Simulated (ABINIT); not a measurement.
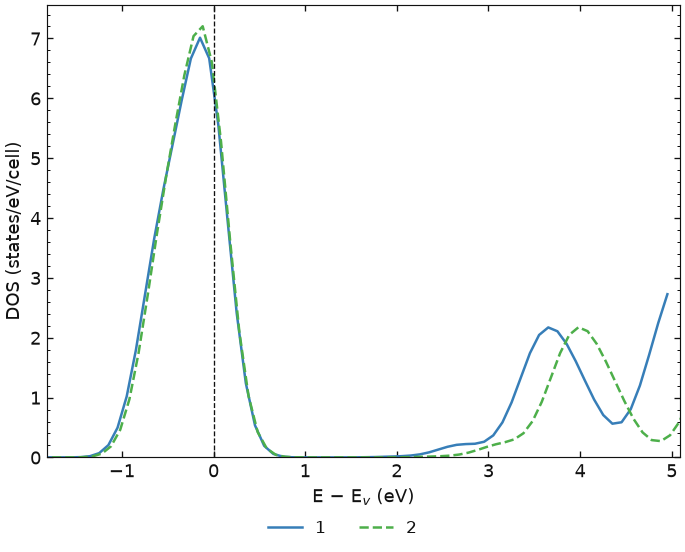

Total densities of states of antifluorite-type K₂Se, space group Fm-3m (No. 225), 3 atoms in the primitive cell (cubic a = 7.676 Å), by two methods on the same cell. The DOS curves are built from the levels of the k mesh with Gaussians 0.55 eV wide, which also blur the band edges; ripples of that width can come from the mesh. Each is counted from its own valence-band top.

Which curve is which? The methods: r2SCAN, PBEsol.

1 is PBEsol; 2 is r2SCAN. PBEsol gives a gap of 2.06 eV and r2SCAN gives a gap of 2.53 eV.

Settings. PBEsol: PseudoDojo NC SR PBEsol v0.4.1 standard, no spin polarisation, no spin-orbit coupling, 6×6×6 k mesh, 1170 eV cutoff, Fermi-Dirac smearing of 0.05 eV (ABINIT 10.8.3 (patched build)). r2SCAN: JTH PAW PBE v2.0, no spin polarisation, no spin-orbit coupling, 6×6×6 k mesh, 517 eV cutoff, Fermi-Dirac smearing of 0.05 eV (ABINIT).

Gaps are the smallest over all k points computed. Spin-orbit coupling is left out, which matters for Se. LDA, GGA and most meta-GGA functionals understate gaps. r2SCAN: the PAW data sets were made with another functional.

Wall-clock times with 3 atoms in the input: r2SCAN band structure, 3.6 min on 4 MPI ranks of Intel Xeon Platinum 8259CL (Skylake/Cascade Lake); PBEsol band structure, 4.1 min on 4 MPI ranks of Arm Neoverse V2. Launch command: `mpirun --bind-to none -np 4 abinit run.abi > log 2>&1`. Each time covers all that its run computed. The hosts were shared, so the times are rough.
